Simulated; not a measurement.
# KNiF3: what the fields show

```cif
data_structure
_symmetry_space_group_name_H-M 'P 1'
_symmetry_Int_Tables_number 1
_cell_length_a 5.6841
_cell_length_b 5.8572
_cell_length_c 4.0800
_cell_angle_alpha 90.000
_cell_angle_beta 90.000
_cell_angle_gamma 89.974
_cell_volume 135.84
loop_
_atom_site_label
_atom_site_type_symbol
_atom_site_fract_x
_atom_site_fract_y
_atom_site_fract_z
_atom_site_occupancy
K1 K 0.00000 0.00000 0.00000 1
K2 K 0.50000 0.50000 0.00000 1
Ni1 Ni 0.50000 0.00000 0.50000 1
Ni2 Ni 0.00000 0.50000 0.50000 1
F1 F 0.25000 0.25000 0.50000 1
F2 F 0.75000 0.75000 0.50000 1
F3 F 0.50000 0.00000 0.00000 1
F4 F 0.00000 0.50000 0.00000 1
F5 F 0.75000 0.25000 0.50000 1
F6 F 0.25000 0.75000 0.50000 1
```

Space group Cmmm (the run itself found P2/m); a cell that goes back to a database of computed crystals (as listed there, or changed since), not necessarily the ambient phase; spin-polarised.

Theory: DFT PBE, scalar-relativistic, plane waves, PAW.

The density is the valence pseudo-density of a PAW calculation; it isn't the true density close to the nuclei.

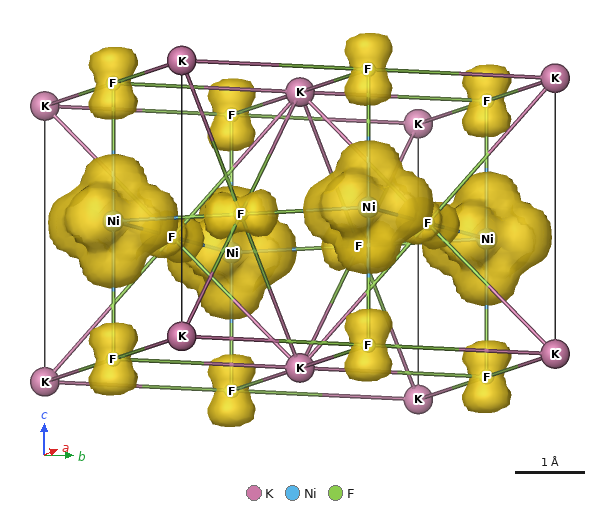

Figure 1. Isosurfaces of the magnetisation density (up minus down) at +0.08 (yellow) and −0.08 e/Å³ (cyan), seen at an oblique angle. Sticks mark near contacts.

### Where is the spin, and how is it ordered?

The largest spin moments sit on Ni: +1.7 μB (×2) in one cell of 10 atoms, with smaller moments on F (up to +0.08 μB): parallel main moments, as the calculation's own cell holds one site of this kind. The cell of the calculation (5 atoms) carries 2.0 μB of net spin moment. Only one sign reaches the isovalue.

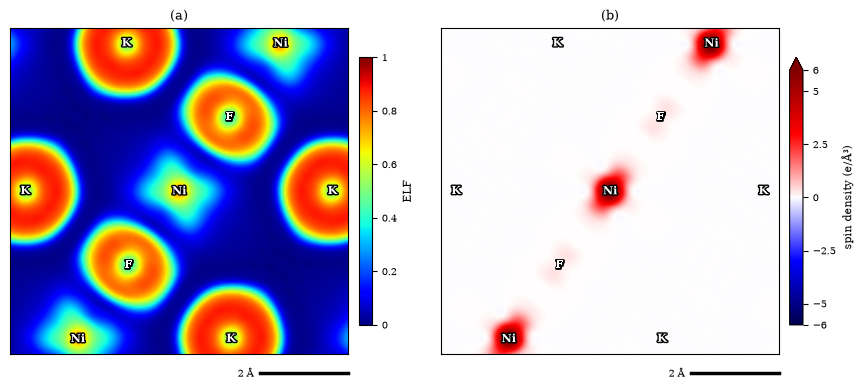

Figure 2. (a) ELF; (b) spin density (up minus down) on the (111) plane of the conventional cell.

### Read the bonding off the picture.

The section cuts through K, Ni and F sites. Ni–F (2.04 Å): the ELF peaks at about 0.80 in the valence shell of F, 0.6 Å from its nucleus, and is about 0.10 at the midpoint; no localised pair shows between them. K–F (2.89 Å): the ELF is about 0 at the midpoint; a largely ionic contact. The features right at K and Ni lie inside the PAW spheres, where the map follows smoothed inner orbitals and isn't to be read closely.

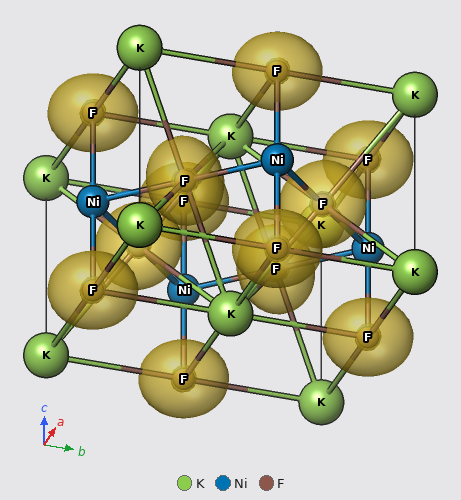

Figure 3. Isosurface of the ELF at 0.65 (yellow), seen at an oblique angle. Only the valence region is drawn (cores and ρ < 0.01 e/Å³ removed). Sticks mark near contacts.

### Identify the bonds, lone pairs and shells in this picture.

The surface consists of six regions wrapped around F (the valence shell of each), counted in one cell of 10 atoms. Any copies at cell faces, edges or corners count once. Along the contacts the grid gives the following. K–F (2.84 Å): the ELF is about 0 at the midpoint: an ionic contact with no shared pair.

### Does the calculation make it a metal, or give it a gap?

It is gapped, with a Kohn–Sham gap of 0.81 eV at the computed k-points (the band edges may lie off the mesh, which would make the gap smaller).

Cost: the PBE single point behind this (5 atoms in its input) took 49 s of wall time on one thread of Intel Xeon 6975P-C (Granite Rapids), with a peak memory of 0.75 GiB. Launch command: `dft run input.yaml --threads 1 --pin off --max-ram 2560MiB --backend cpu --events-out ev --progress --plain --runs-dir out`. The host was shared, so the time is rough. The program was a development build.
